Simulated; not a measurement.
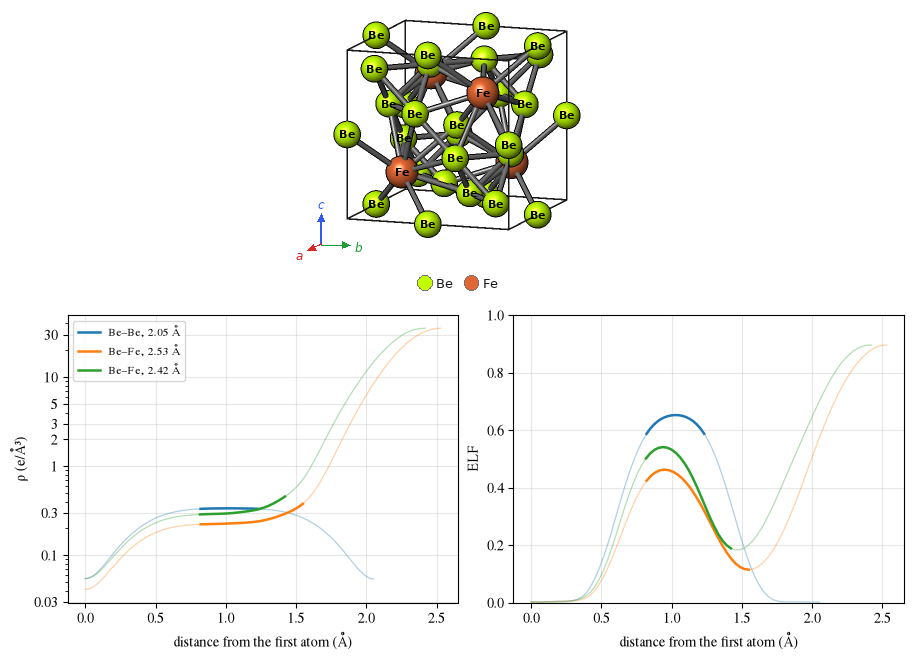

The picture shows: Be₅Fe. Valence electron density and ELF along straight lines between neighbouring atoms. Thin, pale parts lie inside the atomic spheres. The structure is drawn too.

Space group F-43m; a cell that goes back to a database of computed crystals (as listed there, or changed since), not necessarily the ambient phase; spin-polarised.

Theory: DFT r2SCAN, scalar-relativistic, plane waves, PAW.

The density is the valence pseudo-density of a PAW calculation; it isn't the true density close to the nuclei.

Input

```
crystal:
  lattice:
    - [0.0, 2.9193054303, 2.9193054303]
    - [2.9193054303, 0.0, 2.9193054303]
    - [2.9193054303, 2.9193054303, 0.0]
  atoms:
    - { symbol: Be, position: [0.8757557125, 0.8757557125, 0.8757557125] }
    - { symbol: Be, position: [0.8757557125, 0.8757557125, 0.3727328625] }
    - { symbol: Be, position: [0.8757557125, 0.3727328625, 0.8757557125] }
    - { symbol: Be, position: [0.3727328625, 0.8757557125, 0.8757557125] }
    - { symbol: Be, position: [0.5, 0.5, 0.5] }
    - { symbol: Fe, position: [0.25, 0.25, 0.25], spin: 4.0 }
basis:
  ecutwfc: 500
kpoints:
  mp_grid: { grid: [10, 10, 10] }
hamiltonian:
  xc: r2scan
scf:
  occupations: { method: gaussian, width: 0.1 }
  lower_state_search: "off"
output:
  forces: true
  stress: true
  eigenvalues: true
  populations: true
  write_density: true
  write_potential: true
  elf: true
  volumetric_format: npy
magnetization:
  spin_polarized: true
```

Command:

```sh
dft run input.yaml --threads 1 --pin off --max-ram 2560MiB --backend cpu --events-out ev --progress --plain --runs-dir out
```

Below, planes, directions and counts refer to the conventional cell (a = 5.84 Å, b = 5.84 Å, c = 5.84 Å, α = 90.00°, β = 90.00°, γ = 90.00°).

### What can be read from the curves?

Be–Be (2.05 Å): the density is about 0.34 e/Å³ at the midpoint; the ELF peaks at about 0.65 between the atoms.
Be–Fe (2.53 Å): ρ is about 0.25 e/Å³ halfway; the ELF is about 0.30 at the midpoint (no shared electron pair shows on this line).
Be–Fe (2.42 Å): ρ at the midpoint is about 0.32 e/Å³; the ELF is about 0.35 at the midpoint.

The r2SCAN single point behind this (6 atoms in its input) took 46 s of wall time on one thread of Arm Neoverse V2, with a peak memory of 0.53 GiB. The host was shared with other jobs. The program was a development build.
